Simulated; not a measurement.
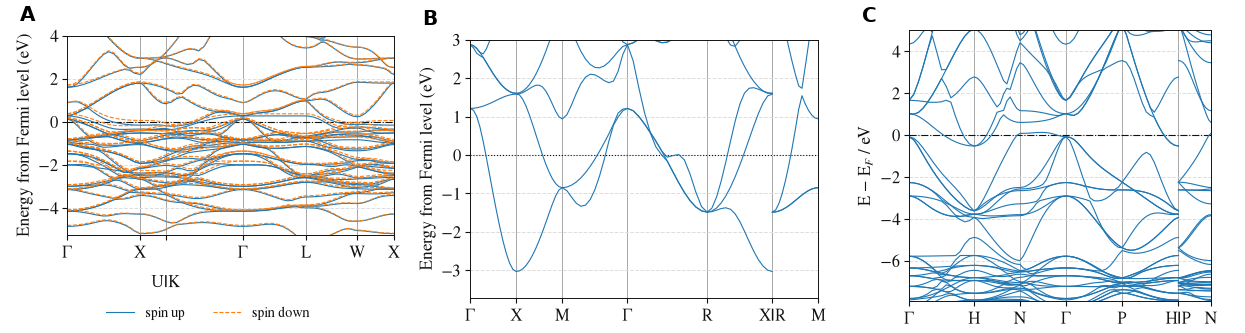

Three computed band structures (energies from the Fermi level, put mid-gap where there is a gap).

Q: Match each plot to its system.
1. ZrNi₅, space group F-43m, 6 atoms in the cell; PBEsol, the program
2. Hg₄Pt, space group Im-3m, 5 atoms in the cell; PBEsol, the program
3. SrTl, space group Pm-3m, 2 atoms in the cell; PBEsol, the program

A: A is 1 (ZrNi₅: metal, path Γ–X–U|K–Γ–L–W–X); B is 3 (SrTl: metal, path Γ–X–M–Γ–R–X|R–M); C is 2 (Hg₄Pt: metal, path Γ–H–N–Γ–P–H|P–N).

Run times: 3 timed runs behind this (inputs of 2 to 6 atoms) took 16 s to 5 min of wall time each, on one thread of Arm Neoverse V1 or Arm Neoverse V2. The hosts were shared, and the program was a development build.
